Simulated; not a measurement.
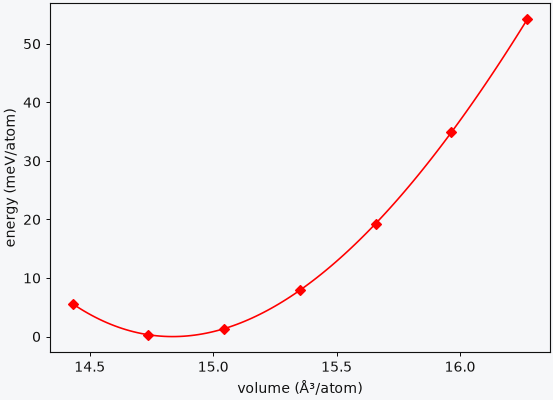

The plot gives the computed energy against volume for CuAu, space group R-3m (No. 166).

The given structure:
```yaml
crystal:
  lattice:
    - [1.44306, 0.83315, 4.25617]
    - [-1.44306, 0.83315, 4.25617]
    - [0.00000, -1.66630, 4.25617]
  atoms:
    - { symbol: Au, position: [0.00000, 0.00000, 0.00000] }
    - { symbol: Cu, position: [0.50000, 0.50000, 0.50000] }
```

How it was computed, with an electronic-structure code: all-electron LAPW DFT, no spin polarisation; energies at scaled volumes of the given cell, shape and fractions fixed, counted from the fit's minimum, third-order Birch-Murnaghan fit. Level: r2SCAN.

- k mesh: 11×11×11
- occupations: Fermi–Dirac
- smearing width: 0.05 eV
- potentials: all electron LAPW, scalar relativistic
- program settings: basis error eV/atom 0.001

This calculation gives: equilibrium volume 14.84 Å³/atom and bulk modulus 153 GPa.

Now the level changes from r2SCAN to PBEsol. Predict the effect.

The equilibrium volume falls from 14.84 to 14.50 Å³/atom (−2.3 %) and the bulk modulus rises from 153 to 166 GPa (+8.5 %).

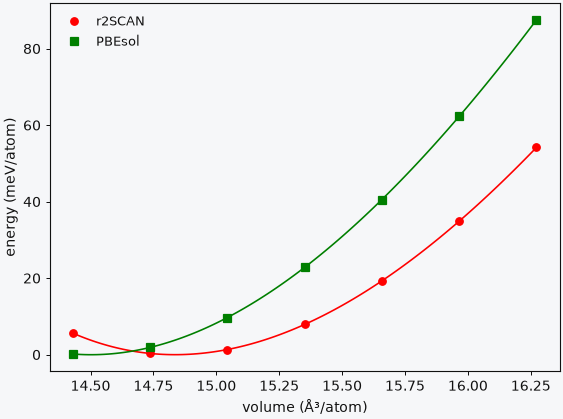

The two results together.

For both, limits of the calculation: spin-orbit coupling left out, heavy elements; the atomic fractions, and in a volume scan the shape, are frozen while scaling, which makes layered, chain and framework solids too stiff.

V0 and the bulk modulus come from third-order Birch–Murnaghan fits.

Wall-clock times with 2 atoms in the input: PBEsol equation of state, 7.3 min; r2SCAN equation of state, 8.3 min. They ran on one thread of Intel Xeon at 2.7 GHz. The times give a sense of scale, and aren't a controlled comparison. The hosts were shared with other jobs. The program was a development build.
